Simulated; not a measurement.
Consider GePd.

```
CELL_PARAMETERS angstrom
5.81227 0.00000 0.00000
0.00000 3.49494 0.00000
0.00000 0.00000 6.27734
ATOMIC_POSITIONS crystal
Ge 0.81628 0.75000 0.57560
Ge 0.18372 0.25000 0.42440
Ge 0.68372 0.25000 0.07560
Ge 0.31628 0.75000 0.92440
Pd 0.99452 0.75000 0.18914
Pd 0.00548 0.25000 0.81086
Pd 0.50548 0.25000 0.68914
Pd 0.49452 0.75000 0.31086
```

Space group Pnma.

Computed with DFT PBE+D3(BJ), scalar-relativistic, plane waves, PAW.

Q: What can the converged valence pseudo-density and electron localisation function tell about the bonding?

A: Ge–Pd (2.50 Å): the density is about 0.44 e/Å³ at the midpoint; the ELF is about 0.35 at the midpoint; no localised pair shows between them.
Ge–Pd (2.64 Å): ρ is about 0.36 e/Å³ halfway; the ELF is about 0.35 at the midpoint (no localised pair shows between them).

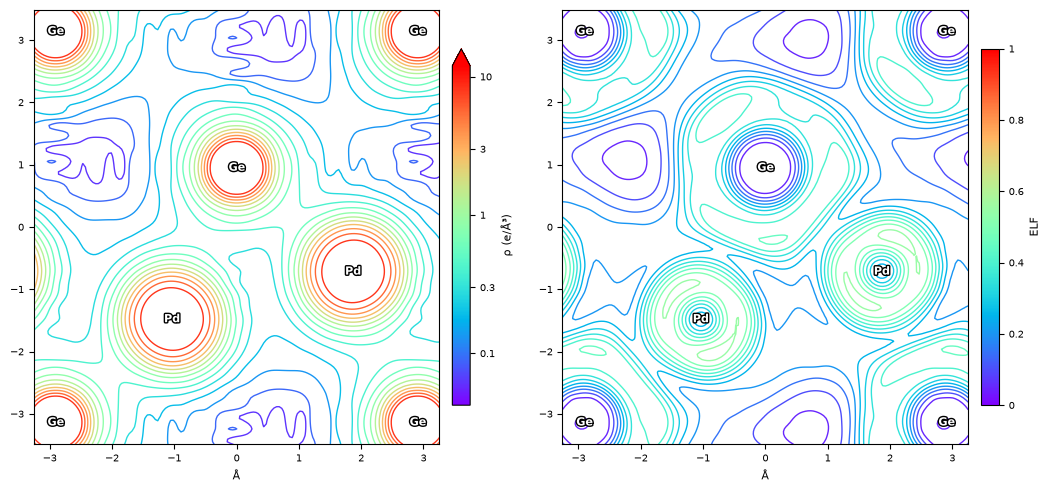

Computed valence pseudo-density and electron localisation function on the (010) plane of the conventional cell, in this order. 

In a PAW calculation such maps are meaningful between the atoms, not at the nuclei.

Run time: the PBE+D3(BJ) cell relaxation behind this (8 atoms in its input) took 78 s of wall time on 4 threads of Intel Xeon Platinum 8223CL (Skylake/Cascade Lake), with a peak memory of 1.1 GiB. The host was shared with other jobs. The program was a development build.
